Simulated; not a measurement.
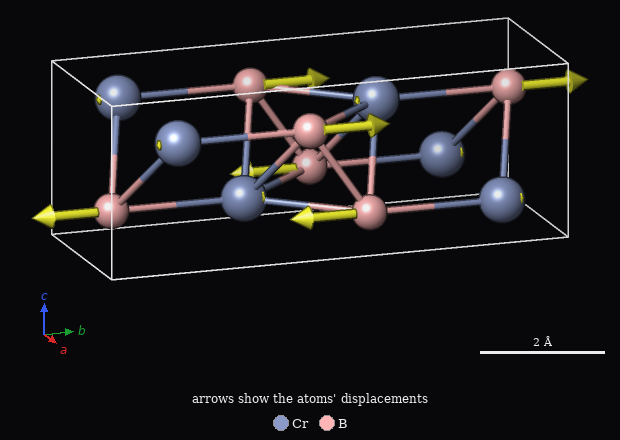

One vibrational mode of a crystal of CrB at the zone centre. Displacements are drawn as yellow arrows; their common scale and sign are arbitrary. A ball-and-stick model of the conventional cell (2 times the calculation's cell), seen slightly off an axis. Lengths and directions refer to the drawn axes.

Computed with an electronic-structure code, DFT PBE, scalar-relativistic, plane waves, PAW.

The input:
```yaml
crystal:
  lattice:
    - [1.4650547102, -3.9189137325, 0.0]
    - [1.4650547102, 3.9189137325, 0.0]
    - [0.0, 0.0, 2.9155513321]
  atoms:
    - { symbol: Cr, position: [0.854975639, 0.145024361, 0.75] }
    - { symbol: Cr, position: [0.145024361, 0.854975639, 0.25] }
    - { symbol: B, position: [0.5647543136, 0.4352456864, 0.75] }
    - { symbol: B, position: [0.4352456864, 0.5647543136, 0.25] }
basis:
  ecutwfc: 420
kpoints:
  mp_grid: { grid: [16, 16, 16] }
hamiltonian:
  xc: pbe
scf:
  occupations: { method: fermi_dirac, width: 0.15 }
output:
  eigenvalues: true
phonons:
  method: dfpt
  eigenvectors: true
```

Launched with:
```bash
dft run input.yaml --threads 1 --pin off --max-ram 2560MiB --backend cpu --events-out ev --progress --plain --runs-dir out
```

The frequencies depend somewhat on the k-mesh and the smearing.

### What mode is this, and where does it lie in the spectrum?

This is the A_g mode at 84.6 meV, optical level 8 of 9, counted from below, Raman-active by symmetry. All motion is along b; atoms of one kind move against one another, with no net shift of any sublattice; the kinetic energy is shared as B 98 %, Cr 2 %.

Limits of the set-up: an element that often carries a moment was run without spin polarisation.

The PBE phonon run behind this took 22 min of wall time on one thread of Intel Xeon at 2.5 GHz (Skylake/Cascade Lake), with a peak memory of 1.6 GiB. The host was shared with other jobs. The program was a development build.
